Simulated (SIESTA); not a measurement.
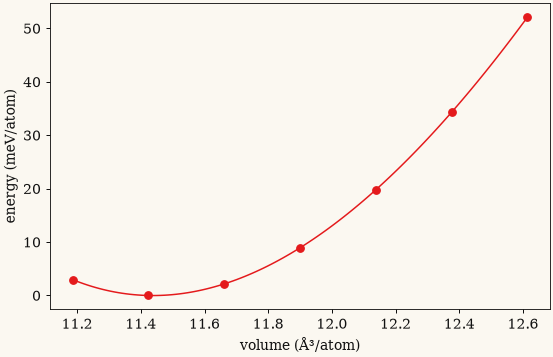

The plot gives the computed energy against volume for ZnO, space group P6_3mc (No. 186).

Structure:
```xyz
4
Lattice="3.2493 0.0000 0.0000 -1.6247 2.8140 0.0000 0.0000 0.0000 5.2057" Properties=species:S:1:pos:R:3 pbc="T T T"
Zn    1.6247    0.9380    0.0000
Zn    0.0000    1.8760    2.6029
O     0.0000    1.8760    4.5759
O     1.6247    0.9380    1.9730
```

Method: DFT in numerical atomic orbitals with pseudopotentials, no spin polarisation; energies at scaled volumes of the given cell, shape and fractions fixed, counted from the fit's minimum, third-order Birch-Murnaghan fit (SIESTA 5.4.2). Level: LDA.

```csv
setting,value
k mesh,9×9×5
occupations,Fermi–Dirac
smearing width,0.05 eV
potentials,"PseudoDojo 0.4 standard, converted to PSML, two zetas on semicore shells"
program settings,"basis DZP, mesh cutoff 800 Ry"
```

From this curve and the settings, what does the calculation give for the pressure at the same points?

The pressure falls from 3.84 GPa at volume 11.19 Å³/atom to −12.97 GPa at 12.61 Å³/atom, and changes sign near 11.44 Å³/atom.

```
volume (Å³/atom)  pressure (GPa)
           11.19            3.84
           11.42            0.23
           11.66           -3.06
           11.90           -5.98
           12.14           -8.59
           12.38          -10.92
           12.61          -12.97
```

Note: mulliken charges mean little with such far-reaching orbitals; short basis over semicore shells; valence orbitals made in semicore potential; the atomic fractions, and in a volume scan the shape, are frozen while scaling, which makes layered, chain and framework solids too stiff.

Timing: the LDA equation of state behind this (4 atoms in its input) took 3.9 min of wall time on one thread of Arm Neoverse V1. The host was shared with other jobs.
